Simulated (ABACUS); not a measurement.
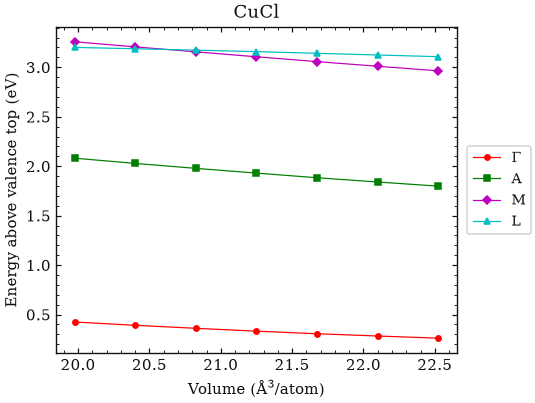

Lowest conduction level at each named k point, counted from the valence-band top at Γ.

System: wurtzite CuCl, space group P6_3mc (No. 186), 4 atoms in the cell. The cell is scaled at fixed shape and fractional positions. At 21.25 Å³/atom, a = 3.910 Å, c = 6.420 Å (hexagonal axes). Method: PBEsol, PseudoDojo NC SR 0.4.1 PBEsol standard, no spin polarisation, no spin-orbit coupling, 8×8×4 k mesh, 1252 eV cutoff, Fermi-Dirac smearing of 0.05 eV (ABACUS 3.10.1).

**How does each level move from 19.98 Å³/atom to 22.53 Å³/atom?**

Γ falls by 0.16 eV, A falls by 0.28 eV, M falls by 0.30 eV and L falls by 0.09 eV.

**What are the deformation potentials dE/d ln V?**

Straight lines against ln V have slopes of −1.4 eV at Γ, −2.4 eV at A, −2.4 eV at M and −0.8 eV at L.

**Which of these conduction levels is lowest, and does that change?**

The lowest is the one at Γ, over the whole range, so among these points the gap stays direct.

The values:
| volume | Γ (eV) | A (eV) | M (eV) | L (eV) | pressure (GPa) |
| --- | --- | --- | --- | --- | --- |
| 19.98 Å³/atom | 0.42 | 2.08 | 3.26 | 3.20 | −3.8 |
| 20.40 Å³/atom | 0.39 | 2.03 | 3.21 | 3.19 | −4.6 |
| 20.83 Å³/atom | 0.36 | 1.98 | 3.16 | 3.17 | −5.3 |
| 21.25 Å³/atom | 0.33 | 1.93 | 3.11 | 3.16 | −5.9 |
| 21.68 Å³/atom | 0.31 | 1.88 | 3.06 | 3.14 | −6.5 |
| 22.10 Å³/atom | 0.28 | 1.84 | 3.01 | 3.12 | −6.9 |
| 22.53 Å³/atom | 0.26 | 1.80 | 2.96 | 3.11 | −7.3 |

LDA, GGA and most meta-GGA functionals understate gaps. The usual form of CuCl is zincblende.

Run times: 7 timed runs behind this (PBEsol equation of state; inputs of 4 atoms) took 32 to 35 s of wall time each (median 33 s), on 4 MPI ranks of AMD EPYC 7R43 (Zen 3). Launch command: `OMP_NUM_THREADS=1 mpirun -np 4 abacus > log`. The hosts were shared with other jobs.
